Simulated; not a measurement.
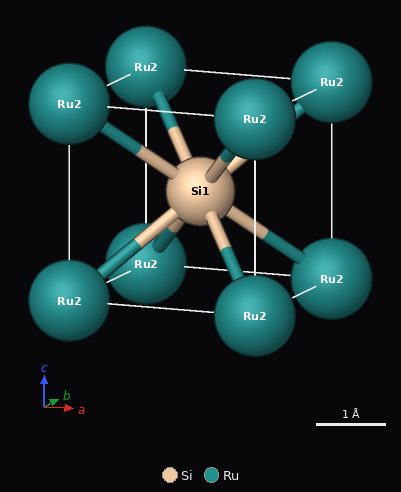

The structure as given in the input (ball-and-stick view of the cell of the calculation, seen slightly off an axis; atoms are numbered from 1 in the order of the input).

**RuSi: geometry relaxation**

System: RuSi (2 atoms in the cell).
Method: DFT r2SCAN, scalar-relativistic, plane waves, PAW, no spin polarisation.

The structure derives from a Materials Project entry. It belongs to a series of runs on one base structure; here: structure listed in a database for this formula (Pm-3m, No. 221). Figures and captions count atoms from 1; the log counts them from 0 in places.

## Log
```
Engine: dft, aarch64-unknown-linux-gnu
Pseudopotentials: kind: paw
Pseudopotential: Si, paw, valence charge 4, recommended cutoff 500 eV (meta_gga), Si.paw
Pseudopotential: Ru, paw, valence charge 16, recommended cutoff 500 eV (meta_gga), Ru.paw
Functional definition: r2SCAN
  parameter k0 = 0.174
  parameter k1 = 0.065
  parameter a1 = 4.9479
  exchange = r2scan_x(k0 = k0, k1 = k1, a1 = a1)
  correlation = r2scan_c
Crystal: 2 atoms, lattice volume = 24.798 Å³
Basis set: ecut = 500 eV, 619 PW (Γ), exchange–correlation on 96×96×96 points (64 copies of the dense FFT grid, shifted against one another)
Bands: 14, of which v1, the nominal top of the filled ones, is band 10 counted from 1 (9 counted from 0)
Symmetry: 48 space group operations
Space group: Pm-3m (ITA 221), of the structure as read, at distance tolerance 2.9e-5 Å
k-points: 220 of 5832
Non-local potential: Si, projectors of the file, l = 0: 2, l = 1: 2, l = 2: 2
Non-local potential: Ru, projectors of the file, l = 0: 3, l = 1: 2, l = 2: 2, l = 3: 1
PAW form: soft (Blöchl's): semilocal exchange-correlation on the pseudo side does not see the compensation charge
PAW frozen core: Si, regenerated for the run's functional (the file was generated under x = pbe(κ = 0.804, μ = 0.2195149727645171), c = pbe(β = 0.06672455060314922))
PAW frozen core: Ru, regenerated for the run's functional (the file was generated under x = pbe(κ = 0.804, μ = 0.2195149727645171), c = pbe(β = 0.06672455060314922))
PAW one-centre angular grid: Si, 302 points (default); XC on 160 Gauss nodes
PAW one-centre angular grid: Ru, 590 points (default); XC on 160 Gauss nodes
Initial density: superposition of atomic densities (neutral atoms: chi_scale 0, normalization atom), corrected by the library's trained network
Initial wavefunctions: pseudopotential atomic-orbital guess
Functional: x = r2scan, c = r2scan; τ floored in thin density (d = 2e-4 eV/Å³)
SCF iter   1: F=—  HF=-6531.056920 eV  |F-HF|=—  |Δ(HF+E_count)|=         —  Δρ=9.45e-3  dr2=1.14e-2  dr2_τ=2.50e-2  ethr=1.77e-3  ⟨swp⟩=5.1  Hψ=17849  notcnv=0
preconditioner: auto → none  [insulator: Δε(μ)=0.139 eV  Ē_g=9.561 eV  σ=0.100 eV  W_gap=0.51  n_scr=6 (ndim 8)  ℏωp=25.8 eV  f_vac=0.000  D(μ)=0.34/eV (n_scr^D=0)  ε∞_Penn≈8.3]
SCF iter   2: F=—  HF=-6531.071961 eV  |F-HF|=—  |Δ(HF+E_count)|=   1.50e-2  Δρ=4.32e-3  dr2=2.67e-3  dr2_τ=1.66e-4  ethr=5.71e-5  ⟨swp⟩=2.0  Hψ=7785  notcnv=0
SCF iter   3: F=—  HF=-6531.072967 eV  |F-HF|=—  |Δ(HF+E_count)|=   1.01e-3  Δρ=3.88e-3  dr2=5.15e-3  dr2_τ=4.00e-4  ethr=1.34e-5  ⟨swp⟩=2.0  Hψ=4380  notcnv=0
SCF iter   4: F=—  HF=-6531.071937 eV  |F-HF|=—  |Δ(HF+E_count)|=   1.03e-3  Δρ=6.14e-4  dr2=3.35e-5  dr2_τ=6.44e-6  ethr=1.34e-5  ⟨swp⟩=2.5  Hψ=4791  notcnv=0
SCF iter   5: F=—  HF=-6531.071947 eV  |F-HF|=—  |Δ(HF+E_count)|=   1.02e-5  Δρ=2.10e-4  dr2=4.01e-6  dr2_τ=3.57e-7  ethr=1.67e-7  ⟨swp⟩=2.1  Hψ=4968  notcnv=0
SCF iter   6: F=—  HF=-6531.071950 eV  |F-HF|=—  |Δ(HF+E_count)|=   2.93e-6  Δρ=3.29e-5  dr2=1.21e-7  dr2_τ=1.22e-8  ethr=2.00e-8  ⟨swp⟩=2.5  Hψ=5114  notcnv=0
SCF iter   7: F=-6531.071950 eV  HF=-6531.071950 eV  |F-HF|=8.44e-10  |Δ(HF+E_count)|=   1.28e-7  Δρ=3.70e-6  dr2=1.93e-9  dr2_τ=6.02e-10  ethr=5.00e-10  ⟨swp⟩=8.7  Hψ=19775  notcnv=0
SCF 1 converged in 7 iterations: F = -6531.071950 eV  dr2 = 1.93e-9
  greatest PAW one-centre occupation: 0.998 electrons in one spin orbital (limit 2), on the Ru atom at site 1 (counted from 0), in its partial waves of l = 1
relax step   1: F+E_penalty+E_count = -6531.07194999 eV  Δ(F+E_penalty+E_count) = +0.000e0 eV  max|allowed force component| = 7.034e-30 eV/Å  Δτ_max = 0.0000 Å  P = -0.659 GPa  Ω = 24.798 Å³  (7 SCF iters, dr2 threshold 1.00e-7 eV, accepted)
Crystal: 2 atoms, lattice volume = 24.728 Å³
Initial density: handed on by an earlier stage of this run
Initial wavefunctions: those handed on with the density
iter 1 solved again at ethr=1.47e-7 eV; its pass at ethr=3.10e-3 eV (dr2=2.93e-5 eV) is discarded
SCF iter   1: F=—  HF=-6531.071889 eV  |F-HF|=—  |Δ(HF+E_count)|=         —  Δρ=3.15e-4  dr2=2.98e-5  dr2_τ=1.92e-4  ethr=1.47e-7  ⟨swp⟩=2.0  Hψ=19028  notcnv=0
preconditioner: auto → none  [metal: Δε(μ)=0.019 eV  Ē_g=9.569 eV  σ=0.100 eV  W_gap=0.11  n_scr=6 (ndim 8)  ℏωp=25.9 eV  f_vac=0.000  D(μ)=0.34/eV (n_scr^D=0)]
SCF iter   2: F=—  HF=-6531.072101 eV  |F-HF|=—  |Δ(HF+E_count)|=   2.11e-4  Δρ=3.19e-4  dr2=2.91e-5  dr2_τ=4.10e-6  ethr=1.47e-7  ⟨swp⟩=2.0  Hψ=5277  notcnv=0
SCF iter   3: F=—  HF=-6531.072095 eV  |F-HF|=—  |Δ(HF+E_count)|=   5.92e-6  Δρ=7.88e-5  dr2=6.57e-7  dr2_τ=5.25e-8  ethr=1.46e-7  ⟨swp⟩=2.2  Hψ=3980  notcnv=0
SCF iter   4: F=-6531.072095 eV  HF=-6531.072095 eV  |F-HF|=1.01e-8  |Δ(HF+E_count)|=   3.60e-7  Δρ=1.88e-5  dr2=6.37e-8  dr2_τ=2.39e-8  ethr=1.00e-9  ⟨swp⟩=8.9  Hψ=20762  notcnv=0
SCF 2 converged in 4 iterations: F = -6531.072095 eV  dr2 = 6.37e-8
relax step   2: F+E_penalty+E_count = -6531.07209520 eV  Δ(F+E_penalty+E_count) = -1.452e-4 eV  max|allowed force component| = 1.233e-30 eV/Å  Δτ_max = 0.0000 Å  P = +0.121 GPa  Ω = 24.728 Å³  energy of the carried Pulay correction = +2.729e-5 eV  (4 SCF iters, dr2 threshold 2.00e-7 eV, accepted)
Crystal: 2 atoms, lattice volume = 24.739 Å³
iter 1 solved again at ethr=4.23e-9 eV; its pass at ethr=3.10e-3 eV (dr2=8.45e-7 eV) is discarded
SCF iter   1: F=—  HF=-6531.072090 eV  |F-HF|=—  |Δ(HF+E_count)|=         —  Δρ=4.92e-5  dr2=8.62e-7  dr2_τ=4.33e-6  ethr=4.23e-9  ⟨swp⟩=2.0  Hψ=19029  notcnv=0
preconditioner: auto → none  [metal: Δε(μ)=0.122 eV  Ē_g=9.561 eV  σ=0.100 eV  W_gap=0.46  n_scr=6 (ndim 8)  ℏωp=25.9 eV  f_vac=0.000  D(μ)=0.34/eV (n_scr^D=0)]
SCF iter   2: F=—  HF=-6531.072095 eV  |F-HF|=—  |Δ(HF+E_count)|=   5.01e-6  Δρ=5.53e-5  dr2=9.19e-7  dr2_τ=1.20e-7  ethr=4.23e-9  ⟨swp⟩=2.0  Hψ=5275  notcnv=0
SCF iter   3: F=-6531.072095 eV  HF=-6531.072095 eV  |F-HF|=5.19e-9  |Δ(HF+E_count)|=   1.91e-7  Δρ=8.62e-6  dr2=1.30e-8  dr2_τ=1.87e-10  ethr=1.82e-10  ⟨swp⟩=6.4  Hψ=18209  notcnv=0
SCF 3 converged in 3 iterations: F = -6531.072095 eV  dr2 = 1.30e-8
relax step   3: F+E_penalty+E_count = -6531.07209497 eV  Δ(F+E_penalty+E_count) = +2.232e-7 eV  max|allowed force component| = 1.052e-30 eV/Å  Δτ_max = 0.0000 Å  P = -0.001 GPa  Ω = 24.739 Å³  energy of the carried Pulay correction = +2.308e-5 eV  (3 SCF iters, dr2 threshold 3.63e-8 eV, accepted)
Initial wavefunctions: pseudopotential atomic-orbital guess (no wavefunctions were taken with the density)
iter 1 solved again at ethr=4.47e-8 eV; its pass at ethr=3.10e-3 eV (dr2=8.93e-6 eV) is discarded
SCF iter   1: F=—  HF=-6531.072072 eV  |F-HF|=—  |Δ(HF+E_count)|=         —  Δρ=9.97e-6  dr2=1.28e-8  dr2_τ=1.47e-8  ethr=4.47e-8  ⟨swp⟩=3.0  Hψ=25620  notcnv=0
SCF iter   2: F=—  HF=-6531.072073 eV  |F-HF|=—  |Δ(HF+E_count)|=   7.80e-7  Δρ=4.51e-6  dr2=2.05e-9  dr2_τ=7.17e-10  ethr=6.41e-11  ⟨swp⟩=2.1  Hψ=5191  notcnv=0
SCF iter   3: F=—  HF=-6531.072073 eV  |F-HF|=—  |Δ(HF+E_count)|=  7.67e-10  Δρ=3.14e-6  dr2=3.47e-9  dr2_τ=3.09e-10  ethr=1.03e-11  ⟨swp⟩=2.0  Hψ=5089  notcnv=0
SCF iter   4: F=—  HF=-6531.072073 eV  |F-HF|=—  |Δ(HF+E_count)|=  7.12e-10  Δρ=6.43e-7  dr2=2.04e-11  dr2_τ=1.42e-11  ethr=1.03e-11  ⟨swp⟩=2.4  Hψ=4383  notcnv=0
SCF iter   5: F=-6531.072073 eV  HF=-6531.072073 eV  |F-HF|=6.37e-12  |Δ(HF+E_count)|=  1.46e-11  Δρ=9.43e-8  dr2=1.05e-12  dr2_τ=1.53e-12  ethr=1.00e-12  ⟨swp⟩=5.1  Hψ=11753  notcnv=0
SCF 4 converged in 5 iterations: F = -6531.072073 eV  dr2 = 1.05e-12
relax step   4: F+E_penalty+E_count = -6531.07207316 eV  Δ(F+E_penalty+E_count) = +2.182e-5 eV  max|allowed force component| = 2.712e-31 eV/Å  Δτ_max = 0.0000 Å  P = -0.002 GPa  Ω = 24.739 Å³  stress off target by 1.90e-3 GPa  SCF on the basis re-selected at this cell (its energy is not comparable with the rows above)  (5 SCF iters)
```

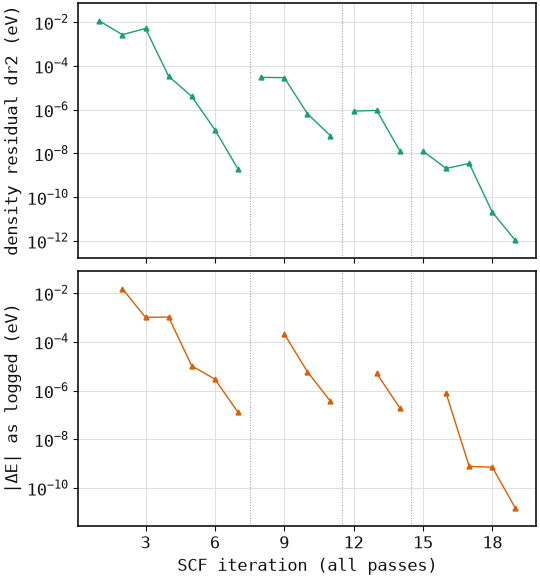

Convergence of the self-consistent field: density residual dr2 and size of the energy change against the SCF iteration. The dotted lines part the SCF passes of the relaxation: geometry steps, rejected trials and re-solves on a re-selected basis. The passes take 7, 4, 3 and 5 iterations.

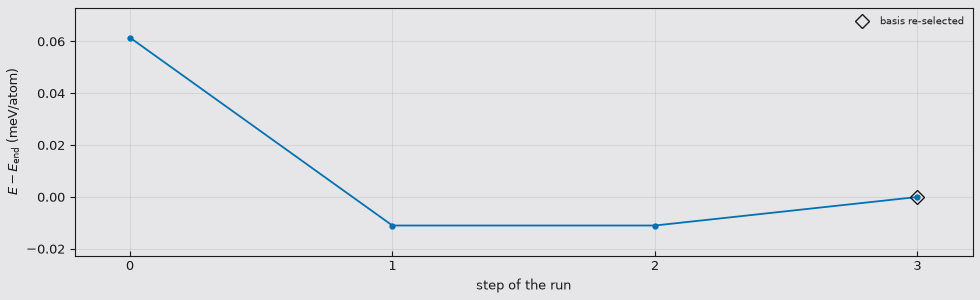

Progress of the relaxation, step by step (the first geometry is step 0 here and step 1 in the log). Over 2 geometry steps the energy falls by 0.1 meV per atom. All forces vanish by symmetry, so only the cell relaxes. The pressure goes from −0.66 to 0.00 GPa. No atom moves by more than 0.005 Å relative to the cell. A last SCF at the same geometry on a re-selected plane-wave basis shifts the energy by +0.0 meV per atom.

```
basis re-selected at this cell: Δ(F+E_penalty+E_count) = +2.182e-5 eV, ΔP = -0.001 GPa vs the last step (what re-selecting the basis moved, of the pressure what is left beyond the Pulay correction that the steps carried, after the strain that the cell walked since its last selection, with what the two solves' SCF thresholds leave and, on support functions, any second-order correction that the steps lacked; it is no measure of the basis error at this ecutwfc). This SCF's stress stands 1.90e-3 GPa from its target on what of the cell is left free (relax.cell.stress_tol is 5.00e-2 GPa) and its largest allowed force component is 2.71e-31 eV/Å (relax.f_tol is 1.00e-2 eV/Å): within both
SCF converged after 5 iterations
Free energy (F): -6531.072073 eV
Harris-Foulkes:  -6531.072073 eV  (|F-HF|=6.37e-12)
Internal energy: -6531.070369 eV  (E = F + TS)
E sigma→0 (E₀):  -6531.071221 eV
Entropy (-TS):   -0.001705 eV (-0.852 meV/atom)
Fermi energy:    19.838920 eV
--- Per-component energies (eV) ---
  E_band       = -82.429647
  E_kinetic    = 563.132930
  E_local      = -1644.580592  (includes V_loc(G=0)·N_el)
  E_nonlocal   = 366.908615
  E_hartree    = 582.416643
  E_xc         = -239.007741
  E_vxc        = -322.310706  (∫ρ·V_xc dr)
  E_paw        = -3998.988494  (= ΣΔE_a)
  E_vpaw       = -231.860959  (= ΣTr[D̂ρ^β])
  E_aug_tail   = 0.000105  (compensation charges beyond the density's cutoff)
  E_vtau       = 21.447693  (kinetic-family band-sum trace: ∫τ·v_τ [+ j·A + Jᵃ·Aᵃ] dr)
  E_ewald      = -2160.564445
  E_core_change = -0.387389  (= ΣΔE_core)
  E_smearing   = -0.001705  (= −TS)
  E_closure    = -0.000000  (closes the sum)
  Σ components = -6531.072073   (vs F -6531.072073, Δ=0.00e0)
--- Forces (eV/Å), atoms counted from 1 ---
  atom   1  Si     0.00000000    -0.00000000     0.00000000
  atom   2  Ru     0.00000000     0.00000000     0.00000000
  max |Σ_I F_I| component: 5.09e-31 eV/Å
--- Stress (GPa, compression-positive) ---
       -0.001903      -0.000000      -0.000000
       -0.000000      -0.001903      -0.000000
       -0.000000      -0.000000      -0.001903
  P = ⅓ Tr σ = -0.0019 GPa (-0.019 kbar)
--- Band table (eV; the first three rows and the last of 220) ---
  k-point 0: bands = ["-55.4846", "-24.6304", "-24.6304", "-24.6304", "5.7011", "14.2676", "14.2676", "18.6270", "18.6270", "18.6270", "22.4852", "22.4852", "22.4852", "29.4451"]
  k-point 1: bands = ["-55.4838", "-24.6399", "-24.6295", "-24.6295", "5.7653", "14.2722", "14.2948", "18.4882", "18.4882", "18.6372", "22.2439", "22.6700", "22.6700", "29.2808"]
  k-point 2: bands = ["-55.4816", "-24.6673", "-24.6271", "-24.6271", "5.9561", "14.2662", "14.3746", "18.1405", "18.1405", "18.6665", "21.6684", "23.1568", "23.1568", "28.8310"]
  k-point 219: bands = ["-55.4103", "-24.8573", "-24.8573", "-24.8573", "12.0460", "12.0460", "12.0460", "16.5848", "20.5428", "20.5428", "22.5420", "22.5420", "22.5420", "26.3807"]
--- Relaxed structure (3 steps of the walk, 3 accepted, 1 SCFs on fresh bases) ---
  F+E_penalty+E_count = -6531.07207316 eV   max|allowed force component| = 2.712e-31 eV/Å   (the final SCF, on the basis selected at the relaxed cell)
  cell:  # Å, volume = 24.7391 Å³
    - [2.913809209190079, 0.0, 0.0]
    - [6.419766481290786e-35, 2.913809209190079, 6.219148778750448e-35]
    - [6.419766481290786e-35, 6.219148778750448e-35, 2.913809209190079]
  atoms:
    - { symbol: Si, position: [0.5, 0.5, 0.5] }
    - { symbol: Ru, position: [-2.2014723404043112e-35, 6.87960106376183e-36, 4.6927205383521424e-49] }
```

## Trajectory as extended XYZ (Å, eV, eV/Å), 4 frames, from step=1 to step=4
```
2
Lattice="2.9161 0.0000 0.0000 0.0000 2.9161 0.0000 0.0000 0.0000 2.9161" Properties=species:S:1:pos:R:3:forces:R:3 step=1 energy=-6531.07195 pressure_GPa=-0.66
Si    1.4581    1.4581    1.4581    0.0000   0.0000   0.0000
Ru    0.0000    0.0000    0.0000    0.0000   0.0000   0.0000
2
Lattice="2.9134 0.0000 0.0000 0.0000 2.9134 0.0000 0.0000 0.0000 2.9134" Properties=species:S:1:pos:R:3:forces:R:3 step=2 energy=-6531.07210 pressure_GPa=0.12
Si    1.4567    1.4567    1.4567    0.0000   0.0000   0.0000
Ru    0.0000    0.0000    0.0000    0.0000   0.0000   0.0000
2
Lattice="2.9138 0.0000 0.0000 0.0000 2.9138 0.0000 0.0000 0.0000 2.9138" Properties=species:S:1:pos:R:3:forces:R:3 step=3 energy=-6531.07210 pressure_GPa=-0.00
Si    1.4569    1.4569    1.4569    0.0000   0.0000   0.0000
Ru    0.0000    0.0000    0.0000    0.0000   0.0000   0.0000
2
Lattice="2.9138 0.0000 0.0000 0.0000 2.9138 0.0000 0.0000 0.0000 2.9138" Properties=species:S:1:pos:R:3:forces:R:3 step=4 energy=-6531.07207 pressure_GPa=-0.00
Si    1.4569    1.4569    1.4569    0.0000   0.0000   0.0000
Ru    0.0000    0.0000    0.0000    0.0000   0.0000   0.0000
```

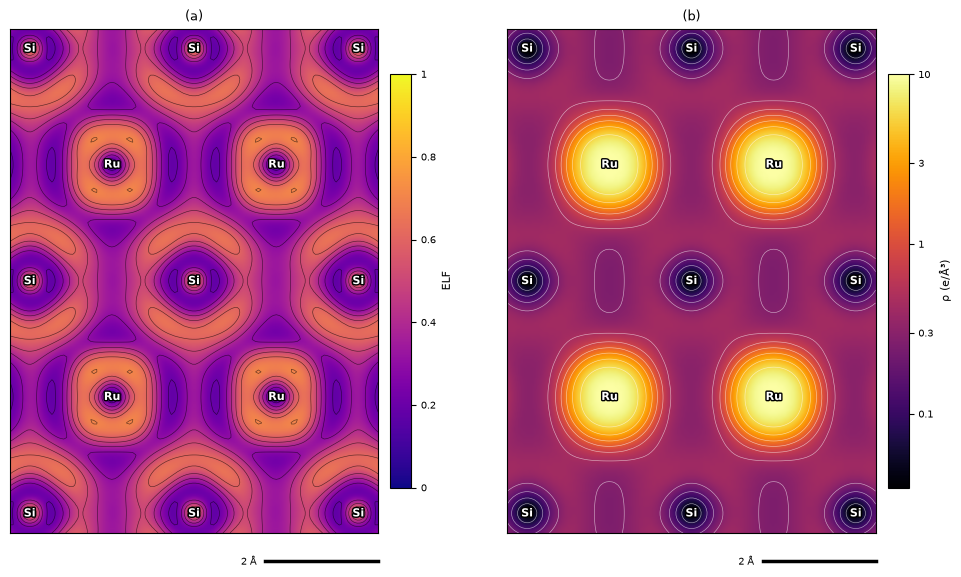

(a) ELF; (b) valence electron density on the (101) plane of the conventional cell. Atoms in the plane: Si and Ru. Si–Ru (2.52 Å): ρ at the midpoint is about 0.45 e/Å³; the ELF is about 0.40 at the midpoint. Away from the nuclei the density in this plane falls to 0.25 e/Å³ at its lowest. The strong features right at Ru lie inside the PAW spheres (semicore, d or f shells) and say nothing about bonding. In a PAW calculation such maps are meaningful between the atoms, not at the nuclei.

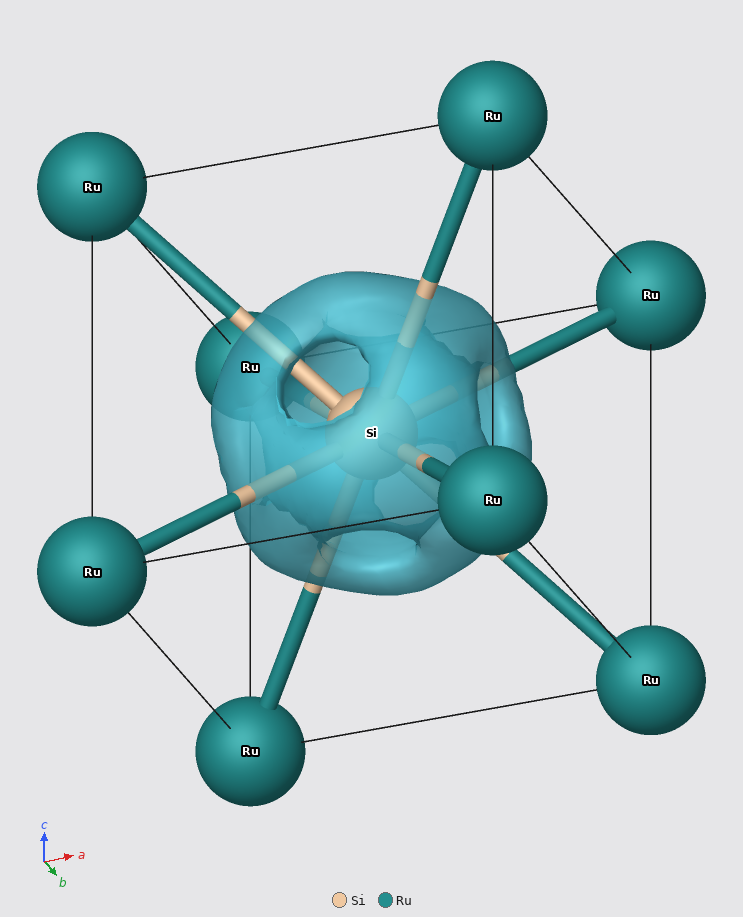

Isosurface of the ELF at 0.55 (cyan), seen at an oblique angle. Core shells and regions of very low density are left out. Sticks mark near contacts. The outline is the cell set on symmetry axes. Profiles from the grid: Si–Ru (2.52 Å): the ELF is about 0.40 at the midpoint.

The run was set up as follows.

## Input file
```yaml
crystal:
  lattice:
    - [2.91612407, 0.0, 0.0]
    - [0.0, 2.91612407, 0.0]
    - [0.0, 0.0, 2.91612407]
  atoms:
    - { symbol: Si, position: [0.5, 0.5, 0.5] }
    - { symbol: Ru, position: [0.0, 0.0, 0.0] }
basis:
  ecutwfc: 500
kpoints:
  mp_grid: { grid: [18, 18, 18] }
hamiltonian:
  xc: r2scan
scf:
  occupations: { method: gaussian, width: 0.1 }
output:
  forces: true
  stress: true
  eigenvalues: true
  write_density: true
  write_potential: true
  elf: true
  volumetric_format: npy
relax:
  adjacent_minimum: "off"
  f_tol: 0.01
  max_steps: 80
  cell: { stress_tol: 0.05 }
```

Launched with:
```bash
dft run input.yaml --threads 1 --pin off --max-ram 2560MiB --backend cpu --events-out ev --progress --plain --runs-dir out
```

## Results in brief

| quantity | value |
| --- | --- |
| outcome | converged |
| space group (tolerance 0.01 Å) | Pm-3m (221) |
| electrons treated | 20 |
| free energy | −6531.0721 eV |
| Fermi energy | 19.839 eV |
| gap on the k-point mesh | none (metallic) |
| pressure | 0.00 GPa |
| final volume | 24.74 Å³ |
| largest force (length of the vector) at the end | under 0.001 eV/Å |
| final cell | a = 2.914 Å, b = 2.914 Å, c = 2.914 Å, α = 90.00°, β = 90.00°, γ = 90.00° |
| hardware | 1 thread of Arm Neoverse V2, 24 GiB of memory available, shared host |
| wall time | 38 s |
| peak memory | 0.45 GiB |
